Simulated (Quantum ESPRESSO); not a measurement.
**Energy of ZnS along an even scaling of the cell**

System: ZnS (F-43m, 2 atoms in the cell).
Method: Kohn-Sham DFT of a periodic cell, PBE, SSSP 1.3 efficiency PBE, no spin polarisation (Quantum ESPRESSO 7.5).

The 7 runs differ only in the geometry, by an even scaling of the cell at fixed fractional positions. The structure derives from an entry of the Crystallography Open Database.

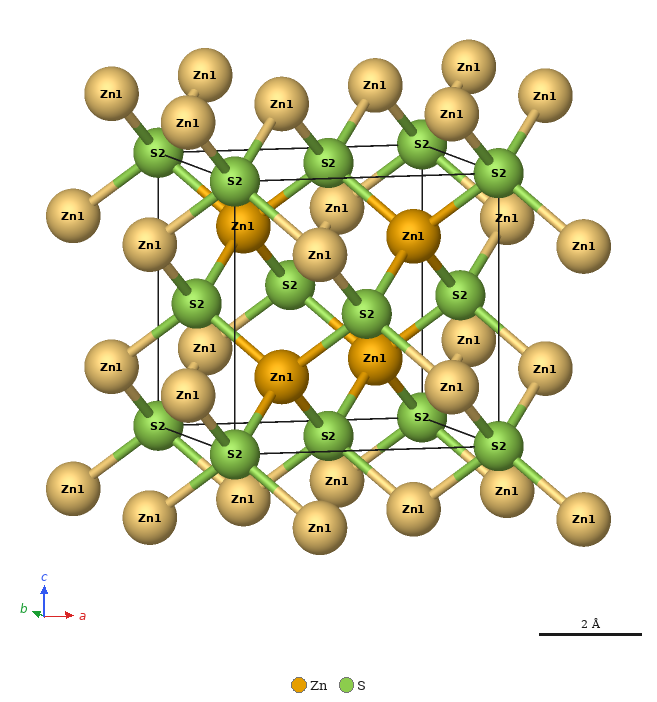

Figure 1. The structure of run 4 (ball-and-stick view of the cell 4 times as large as that of the calculation, set on its symmetry axes, seen slightly off an axis; neighbours outside the cell are drawn fainter; atoms are numbered from 1 in the order of the input).

### Input of run 4
```
&CONTROL
  calculation = 'scf'
  prefix = 'pwscf'
  outdir = './tmp'
  pseudo_dir = './pseudo'
  tprnfor = .true.
  tstress = .true.
  disk_io = 'nowf'
/
&SYSTEM
  ibrav = 0
  nat = 2
  ntyp = 2
  ecutwfc = 55
  ecutrho = 440
  nbnd = 20
  occupations = 'smearing'
  smearing = 'fd'
  degauss = 0.00367493
/
&ELECTRONS
  conv_thr = 4d-10
  electron_maxstep = 120
  mixing_beta = 0.5
/
ATOMIC_SPECIES
Zn    65.3800 Zn_pbe_v1.uspp.F.UPF
S     32.0600 s_pbe_v1.4.uspp.F.UPF
CELL_PARAMETERS angstrom
   0.0000000000    2.7020000000    2.7020000000
   2.7020000000    0.0000000000    2.7020000000
   2.7020000000    2.7020000000    0.0000000000
ATOMIC_POSITIONS crystal
Zn     0.7500000000    0.7500000000    0.7500000000
S      0.0000000000    0.0000000000    0.0000000000
K_POINTS automatic
9 9 9 0 0 0
```

Command:
```bash
OMP_NUM_THREADS=1 pw.x -in pw.in > pw.out
```

Run 2 differs from it as follows:
```diff
-   0.0000000000    2.7020000000    2.7020000000
-   2.7020000000    0.0000000000    2.7020000000
-   2.7020000000    2.7020000000    0.0000000000
+   0.0000000000    2.6654820099    2.6654820099
+   2.6654820099    0.0000000000    2.6654820099
+   2.6654820099    2.6654820099    0.0000000000
```

### Results, with one run withheld

```tsv
run	volume per atom (Å³)	free energy per atom, from the lowest run given (meV)	pressure (GPa)	gap on the mesh (eV)
1	18.543	34.08	7.10	2.38
2	18.938	?	?	?
3	19.332	8.59	3.29	2.19
4	19.727	2.40	1.67	2.11
5	20.121	0.00	0.21	2.02
6	20.516	1.01	−1.10	1.94
7	20.910	5.08	−2.28	1.86
```

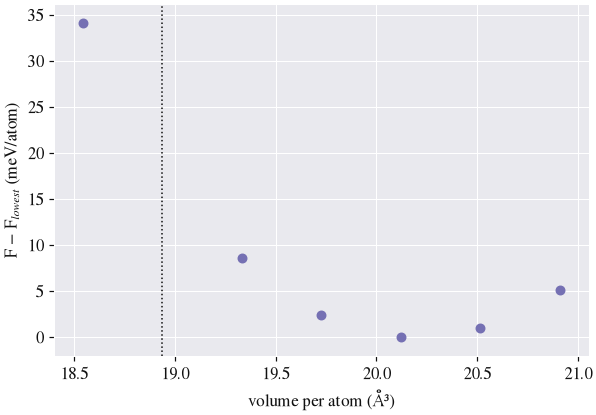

Figure 2. Free energy per atom of the runs given; the dotted line marks run 2.

What should run 2 give?

A cubic polynomial in V^(−2/3) (the Birch–Murnaghan form), fitted to the 6 runs given, misses them by under 0.01 meV per atom. With x = V^(−2/3) − 0.13648 Å⁻², it reads F = 1.3948 + 1778 x + 5.4498e+05 x² + 7.9617e+05 x³ (meV per atom). At run 2 it gives 18.98 meV per atom, and the run itself gives 18.99. The slope of the fit gives a pressure −dF/dV of 5.14 GPa there, and the run prints 5.09 GPa. The fit has its minimum at 20.196 Å³ per atom, where V d²F/dV² gives 69.4 GPa: the bulk modulus at this level, since symmetry fixes the shape and the positions. The gap on the mesh goes, without turning, from 2.38 eV in run 1 to 1.86 eV in run 7; run 2 has 2.28 eV. These are gaps of this functional on this mesh, which can miss the band edges; they aren't the measured gap.

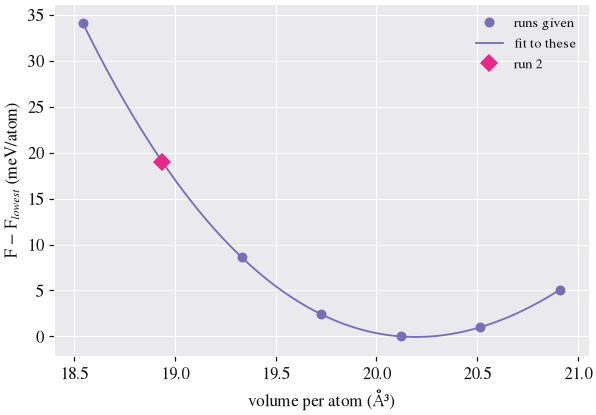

Figure 3. The fit and the withheld run.

### Some lines of the output (run 2)
```
[...]
     number of k points=    35  Fermi-Dirac smearing, width (Ry)=  0.0037
     total energy              =    -485.73943797 Ry
     total energy              =    -485.76370362 Ry
     total energy              =    -485.76964612 Ry
     total energy              =    -485.76982665 Ry
     total energy              =    -485.76984441 Ry
     total energy              =    -485.76984671 Ry
     total energy              =    -485.76984674 Ry
     total energy              =    -485.76984675 Ry
     the Fermi energy is     8.7533 ev
!    total energy              =    -485.76984675 Ry
     The total energy is F=E-TS. E is the sum of the following terms:
     Computing stress (Cartesian axis) and pressure
          total   stress  (Ry/bohr**3)                   (kbar)     P=       50.93
```

Cost: 7 timed runs behind this (PBE single point; inputs of 2 atoms) needed 34 to 39 s of wall time each (median 37 s), on one thread of AMD EPYC 7R43 (Zen 3). The hosts were shared with other jobs.
